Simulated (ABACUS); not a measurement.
**Run report: Te, geometry relaxation (part 2 of 2)**

Te (P3₁21, 3 atoms in the cell); Kohn-Sham DFT of a periodic cell, TPSS, SG15 ONCV 1.2 PBE, no spin polarisation (ABACUS 3.10.1); cutoff 1306.15 eV, 4×4×3 k-mesh, fermi-dirac of 0.05 eV. The structure derives from an entry of the Crystallography Open Database.

Geometry of the input (Å; fractional positions):
```
4.4540  0.0000  0.0000
-2.2270  3.8573  0.0000
0.0000  0.0000  5.9240
Te 0.7310  0.7310  0.0000
Te -0.0000  0.2690  0.6667
Te 0.2690  0.0000  0.3333
```

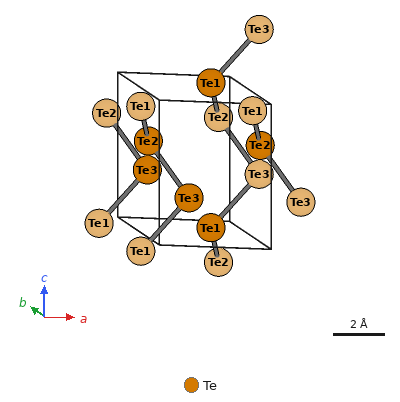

Figure 1. The geometry at step 6 of the log (ball-and-stick view of the cell of the calculation, seen slightly off an axis; neighbours outside the cell are drawn fainter; atoms are numbered from 1 in the order of the input).

What the program printed, continued
```
----------------------------------------------------------
 E_KohnSham     -523.6197539171      -7124.2122386307
 E_Harris       -523.6866991126      -7125.1230747434
 E_Fermi        0.6845892559         9.3143146702
----------------------------------------------------------

 PW ALGORITHM --------------- ION=   1  ELEC=   5--------------------------------

 Density error is 3.75578412547e-06
                          Error Threshold = 8.67027486636e-08
----------------------------------------------------------
     Energy           Rydberg                 eV
----------------------------------------------------------
 E_KohnSham     -523.6197752898      -7124.2125294212
 E_Harris       -523.6485384564      -7124.6038723785
 E_Fermi        0.6843607393         9.3112055415
----------------------------------------------------------

 PW ALGORITHM --------------- ION=   1  ELEC=   6--------------------------------

 Density error is 6.43136116522e-08
                          Error Threshold = 7.8245502614e-09
----------------------------------------------------------
     Energy           Rydberg                 eV
----------------------------------------------------------
 E_KohnSham     -523.6197773412      -7124.2125573315
 E_Harris       -523.6209184219      -7124.2280825314
 E_Fermi        0.6842786526         9.3100886946
----------------------------------------------------------

 PW ALGORITHM --------------- ION=   1  ELEC=   7--------------------------------

 Density error is 3.35778777698e-09
                          Error Threshold = 1.33986690942e-10
----------------------------------------------------------
     Energy           Rydberg                 eV
----------------------------------------------------------
 E_KohnSham     -523.6197773916      -7124.2125580170
 E_KS(sigma->0) -523.6197762098      -7124.2125419376
 E_Harris       -523.6196275102      -7124.2105187759
 E_band         -56.7980199335       -772.7767062133
 E_one_elec     -255.8711658082      -3481.3058088949
 E_Hartree      135.4957767188       1843.5146183113
 E_xc           -54.6939996557       -744.1500417280
 E_Ewald        -348.5503862828      -4742.2712935466
 E_entropy(-TS) -0.0000023636        -0.0000321588
 E_descf        0.0000000000         0.0000000000
 E_exx          0.0000000000         0.0000000000
 E_Fermi        0.6842834932         9.3101545554
----------------------------------------------------------

 charge density convergence is achieved
 final etot is -7124.212558 eV
 EFERMI = 9.3101545554 eV

 STATE ENERGY(eV) AND OCCUPATIONS    NSPIN == 1
 1/3 kpoint (Cartesian) = 0.0000 0.0000 0.0000 (11189 pws)
       1       -28.0373      0.0416667
       2       -28.0373      0.0416667
       3       -27.9906      0.0416667
       4       -27.9864      0.0416667
       5       -27.9864      0.0416667
       6       -27.9132      0.0416667
       7       -27.8161      0.0416667
       8       -27.8124      0.0416667
       9       -27.8124      0.0416667
      10       -27.7742      0.0416667
      11       -27.7733      0.0416667
      12       -27.7733      0.0416667
      13       -27.7432      0.0416667
      14       -27.7168      0.0416667
      15       -27.7168      0.0416667
      16       -4.48874      0.0416667
      17       -1.23812      0.0416667
      18       -1.23812      0.0416667
      19        6.08743      0.0416667
      20        6.34344      0.0416667
      21        6.34344      0.0416667
      22        7.45926      0.0416667
      23        7.45926      0.0416667
      24        8.32978      0.0416667
      25        10.1531    1.98582e-09
      26        10.1531    1.98582e-09
      27        10.7420    1.52503e-14
      28        14.2801    2.82897e-45
      29        14.2801    2.82897e-45

 2/3 kpoint (Cartesian) = -0.055368 0.031967 0.0000 (11261 pws)
       1       -28.0364       0.250000
       2       -28.0353       0.250000
       3       -27.9907       0.250000
       4       -27.9861       0.250000
       5       -27.9855       0.250000
       6       -27.9139       0.250000
       7       -27.8178       0.250000
       8       -27.8118       0.250000
       9       -27.8110       0.250000
      10       -27.7759       0.250000
      11       -27.7739       0.250000
      12       -27.7711       0.250000
      13       -27.7507       0.250000
      14       -27.7168       0.250000
      15       -27.7116       0.250000
      16       -4.10971       0.250000
      17       -1.43204       0.250000
      18       -1.14933       0.250000
      19        4.63072       0.250000
      20        5.31274       0.250000
      21        5.80162       0.250000
      22        7.58576       0.250000
      23        8.08171       0.250000
      24        8.29141       0.250000
      25        10.0453    1.02872e-07
      26        10.2348    2.32726e-09
      27        11.0413    2.29632e-16
      28        13.1269    1.76402e-34
      29        14.5586    6.45816e-47

 3/3 kpoint (Cartesian) = 0.11074 0.19180 0.0000 (11238 pws)
       1       -28.0355       0.125000
       2       -28.0334       0.125000
       3       -27.9909       0.125000
       4       -27.9858       0.125000
       5       -27.9847       0.125000
       6       -27.9144       0.125000
       7       -27.8190       0.125000
       8       -27.8112       0.125000
       9       -27.8101       0.125000
      10       -27.7766       0.125000
      11       -27.7746       0.125000
      12       -27.7699       0.125000
      13       -27.7564       0.125000
      14       -27.7169       0.125000
      15       -27.7081       0.125000
      16       -3.52008       0.125000
      17       -1.93627       0.125000
      18       -1.04614       0.125000
      19        4.38797       0.125000
      20        4.80793       0.125000
      21        5.63700       0.125000
      22        5.73527       0.125000
      23        8.03908       0.125000
      24        8.27278       0.125000
      25        10.0511    4.58006e-08
      26        10.1544    5.81092e-09
      27        12.2876    1.71747e-27
      28        12.7570    1.43791e-31
      29        16.4777    6.92451e-64

------------------------------------------------------------------------------------------
 TOTAL-FORCE (eV/Angstrom)
------------------------------------------------------------------------------------------
                       Te1        -0.0031707938        -0.0054919760         0.0000000000
                       Te2        -0.0031707938         0.0054919760         0.0000000000
                       Te3         0.0063415876         0.0000000000         0.0000000000
------------------------------------------------------------------------------------------

----------------------------------------------------------------
 TOTAL-STRESS (KBAR)
----------------------------------------------------------------
         0.5498463630         0.0000000000         0.0000000000
         0.0000000000         0.5498463630         0.0000000000
         0.0000000000        -0.0000000000         0.7555906005
----------------------------------------------------------------
 TOTAL-PRESSURE: 0.618428 KBAR

 --------------------------------------------
 !FINAL_ETOT_IS -7124.2125580170404646 eV
 --------------------------------------------
```

File opt.log
```
      Step          Energy          fmax
BFGS:    0    -7124.204926        0.246174
BFGS:    1    -7124.206645        0.201526
BFGS:    2    -7124.210421        0.056309
BFGS:    3    -7124.210578        0.057008
BFGS:    4    -7124.211745        0.059176
BFGS:    5    -7124.212107        0.053022
BFGS:    6    -7124.212194        0.031591
BFGS:    7    -7124.212213        0.022521
BFGS:    8    -7124.212260        0.021840
BFGS:    9    -7124.212339        0.025597
BFGS:   10    -7124.212466        0.023019
BFGS:   11    -7124.212558        0.016499
```

Standard output
```
ABACUS v3.10.1

4,Local thread limit: 192
               Atomic-orbital Based Ab-initio Computation at UStc

 dft_functional readin is: MGGA_X_TPSS+MGGA_C_TPSS
 dft_functional in pseudopot file is: PBE
 Please make sure this is what you need

%%%%%%%%%%%%%%%%%%%%%%%%%%%%%%%%%%%%%%%%%%%%%%%%%%%%%%%%%%%%%%%%%%%%%%%%%%%%%%%%%%%%%%%%%%%%%%%%%%%%%%%%%
 Warning: the number of valence electrons in pseudopotential > 6 for Te: [Kr] 4d10 5s2 5p4
 Pseudopotentials with additional electrons can yield (more) accurate outcomes, but may be less efficient.
 If you're confident that your chosen pseudopotential is appropriate, you can safely ignore this warning.
%%%%%%%%%%%%%%%%%%%%%%%%%%%%%%%%%%%%%%%%%%%%%%%%%%%%%%%%%%%%%%%%%%%%%%%%%%%%%%%%%%%%%%%%%%%%%%%%%%%%%%%%%

 UNIFORM GRID DIM        : 54 * 54 * 72
 UNIFORM GRID DIM(BIG)   : 54 * 54 * 72
func,idMGGA_X_TPSS 202
func,idMGGA_C_TPSS 231
 ---------------------------------------------------------
 Self-consistent calculations for electrons
 ---------------------------------------------------------
 SPIN    KPOINTS         PROCESSORS  THREADS
 1       9               4           4
 ---------------------------------------------------------
 Use plane wave basis
 ---------------------------------------------------------
 ELEMENT NATOM       XC
 Te      3
 ---------------------------------------------------------
 Initial plane wave basis and FFT box
 ---------------------------------------------------------
 -------------------------------------------
 SELF-CONSISTENT :
 -------------------------------------------
 START CHARGE      : atomic
 ITER       ETOT/eV          EDIFF/eV         DRHO         DKIN
 DA1     -7.12321615e+03   0.00000000e+00   3.0020e-02   6.9052e-01
 DA2     -7.12410251e+03  -8.86358618e-01   3.9281e-03   3.1042e-01
 DA3     -7.12420992e+03  -1.07412111e-01   6.4437e-04   1.2366e-02
 DA4     -7.12421224e+03  -2.31883508e-03   4.1617e-05   1.7274e-02
 DA5     -7.12421253e+03  -2.90790425e-04   3.7558e-06   4.8117e-03
 DA6     -7.12421256e+03  -2.79103805e-05   6.4314e-08   1.7577e-04
 DA7     -7.12421256e+03  -6.85498118e-07   3.3578e-09   1.9045e-04
----------------------------------------------------------------
 TOTAL-STRESS (KBAR)
----------------------------------------------------------------
         0.5498463630         0.0000000000         0.0000000000
         0.0000000000         0.5498463630         0.0000000000
         0.0000000000        -0.0000000000         0.7555906005
----------------------------------------------------------------
 TOTAL-PRESSURE: 0.618428 KBAR
```

Trajectory as extended XYZ (Å, eV, eV/Å), 12 frames, from step=0 to step=11
```
3
Lattice="4.4540 0.0000 0.0000 -2.2270 3.8573 0.0000 0.0000 0.0000 5.9240" Properties=species:S:1:pos:R:3:forces:R:3 step=0 energy=-7124.20493 pressure_GPa=0.96
Te    1.6279    2.8197    0.0000   -0.0195  -0.0337   0.0000
Te   -0.5991    1.0376    3.9493   -0.0195   0.0337   0.0000
Te    1.1981    0.0000    1.9747    0.0390   0.0000   0.0000
3
Lattice="4.4579 0.0000 0.0000 -2.2289 3.8606 0.0000 0.0000 0.0000 5.9309" Properties=species:S:1:pos:R:3:forces:R:3 step=1 energy=-7124.20664 pressure_GPa=0.80
Te    1.6291    2.8216    0.0000   -0.0105  -0.0181   0.0000
Te   -0.5999    1.0390    3.9540   -0.0105   0.0181   0.0000
Te    1.1997    0.0000    1.9770    0.0209   0.0000   0.0000
3
Lattice="4.4762 -0.0000 0.0000 -2.2381 3.8765 0.0000 0.0000 -0.0000 5.9633" Properties=species:S:1:pos:R:3:forces:R:3 step=2 energy=-7124.21042 pressure_GPa=0.07
Te    1.6349    2.8318    0.0000    0.0280   0.0485   0.0000
Te   -0.6032    1.0448    3.9755    0.0280  -0.0485   0.0000
Te    1.2064    0.0000    1.9878   -0.0560   0.0000   0.0000
3
Lattice="4.4778 -0.0000 0.0000 -2.2389 3.8779 0.0000 -0.0000 0.0000 5.9653" Properties=species:S:1:pos:R:3:forces:R:3 step=3 energy=-7124.21058 pressure_GPa=0.04
Te    1.6359    2.8334    0.0000    0.0284   0.0491   0.0000
Te   -0.6030    1.0445    3.9768    0.0284  -0.0491   0.0000
Te    1.2061    0.0000    1.9884   -0.0567   0.0000   0.0000
3
Lattice="4.4919 -0.0000 0.0000 -2.2459 3.8901 0.0000 -0.0000 0.0000 5.9787" Properties=species:S:1:pos:R:3:forces:R:3 step=4 energy=-7124.21175 pressure_GPa=-0.12
Te    1.6460    2.8509    0.0000    0.0200   0.0347   0.0000
Te   -0.6000    1.0392    3.9858    0.0200  -0.0347   0.0000
Te    1.2000    0.0000    1.9929   -0.0401   0.0000   0.0000
3
Lattice="4.4977 -0.0000 0.0000 -2.2489 3.8951 0.0000 -0.0000 0.0000 5.9807" Properties=species:S:1:pos:R:3:forces:R:3 step=5 energy=-7124.21211 pressure_GPa=-0.09
Te    1.6514    2.8604    0.0000    0.0077   0.0133   0.0000
Te   -0.5974    1.0348    3.9872    0.0077  -0.0133   0.0000
Te    1.1948    0.0000    1.9936   -0.0153   0.0000   0.0000
3
Lattice="4.4991 -0.0000 0.0000 -2.2496 3.8963 0.0000 -0.0000 -0.0000 5.9781" Properties=species:S:1:pos:R:3:forces:R:3 step=6 energy=-7124.21219 pressure_GPa=-0.01
Te    1.6535    2.8640    0.0000   -0.0013  -0.0023   0.0000
Te   -0.5960    1.0324    3.9854   -0.0013   0.0023   0.0000
Te    1.1921    0.0000    1.9927    0.0027   0.0000   0.0000
3
Lattice="4.4990 -0.0000 0.0000 -2.2495 3.8963 0.0000 -0.0000 -0.0000 5.9759" Properties=species:S:1:pos:R:3:forces:R:3 step=7 energy=-7124.21221 pressure_GPa=0.01
Te    1.6536    2.8641    0.0000   -0.0032  -0.0056   0.0000
Te   -0.5959    1.0321    3.9839   -0.0032   0.0056   0.0000
Te    1.1918    0.0000    1.9920    0.0064   0.0000   0.0000
3
Lattice="4.4994 -0.0000 0.0000 -2.2497 3.8966 0.0000 -0.0000 -0.0000 5.9711" Properties=species:S:1:pos:R:3:forces:R:3 step=8 energy=-7124.21226 pressure_GPa=0.05
Te    1.6537    2.8643    0.0000   -0.0049  -0.0085   0.0000
Te   -0.5960    1.0323    3.9808   -0.0049   0.0085   0.0000
Te    1.1920    0.0000    1.9904    0.0098   0.0000   0.0000
3
Lattice="4.5019 -0.0000 0.0000 -2.2509 3.8987 0.0000 -0.0000 -0.0000 5.9638" Properties=species:S:1:pos:R:3:forces:R:3 step=9 energy=-7124.21234 pressure_GPa=0.09
Te    1.6547    2.8660    0.0000   -0.0063  -0.0109   0.0000
Te   -0.5962    1.0327    3.9758   -0.0063   0.0109   0.0000
Te    1.1925    0.0000    1.9879    0.0126   0.0000   0.0000
3
Lattice="4.5080 -0.0000 0.0000 -2.2540 3.9040 0.0000 -0.0000 -0.0000 5.9524" Properties=species:S:1:pos:R:3:forces:R:3 step=10 energy=-7124.21247 pressure_GPa=0.10
Te    1.6570    2.8700    0.0000   -0.0058  -0.0101   0.0000
Te   -0.5970    1.0340    3.9682   -0.0058   0.0101   0.0000
Te    1.1940    0.0000    1.9841    0.0116   0.0000   0.0000
3
Lattice="4.5152 -0.0000 0.0000 -2.2576 3.9103 0.0000 -0.0000 -0.0000 5.9444" Properties=species:S:1:pos:R:3:forces:R:3 step=11 energy=-7124.21256 pressure_GPa=0.06
Te    1.6598    2.8749    0.0000   -0.0032  -0.0055   0.0000
Te   -0.5978    1.0354    3.9630   -0.0032   0.0055   0.0000
Te    1.1956    0.0000    1.9815    0.0063   0.0000   0.0000
```

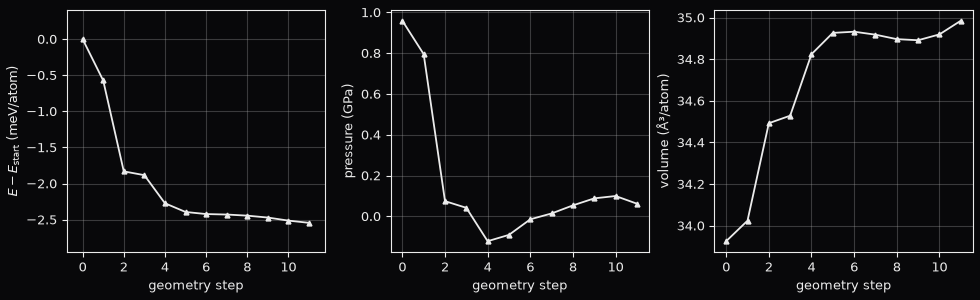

Figure 2. Progress of the relaxation, step by step (steps are counted from 0).

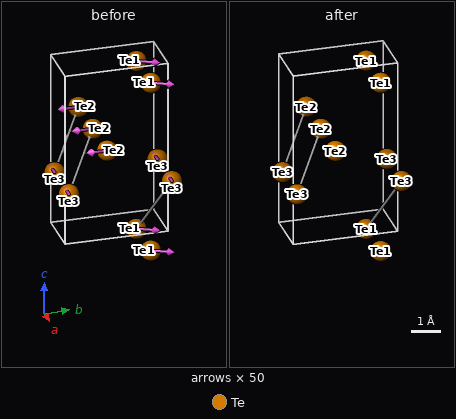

Figure 3. Before (left) and after (right) the relaxation, at one scale (ball-and-stick view of the cell of the calculation, repeated 2 × 1 × 1, seen at an oblique angle). The pink arrows give the displacements (without the part carried along by the change of the cell), magnified 50 times. The largest moves relative to the cell, 0.019 Å, are those of Te1, Te2 and Te3. The drawn cell changes as follows: a = b 4.454 → 4.515 Å (+1.4 %), c 5.924 → 5.944 Å (+0.3 %); the volume changes by +3.1 %. The space group stays P3_121 (No. 152). After 11 geometry steps the energy has fallen by 2.5 meV per atom. Largest force component: 0.039 eV/Å at the start, 0.0063 eV/Å at the end. The pressure goes from 0.96 to 0.06 GPa. (Atoms are counted from 1 in the order of the input.)

Key numbers

- outcome: converged
- space group (tolerance 0.01 Å): P3₁21 (152)
- electrons treated: 48
- free energy: −7124.2126 eV
- Fermi energy: 9.310 eV
- gap on the k-point mesh: 0.89 eV
- pressure: 0.06 GPa
- final volume: 104.95 Å³
- largest force (length of the vector) at the end: 0.006 eV/Å
- final cell: a = 4.515 Å, b = 4.515 Å, c = 5.944 Å, α = 90.00°, β = 90.00°, γ = 120.00°
- hardware: 4 threads of Intel Xeon (Sapphire Rapids), 16 GiB of memory available, shared host
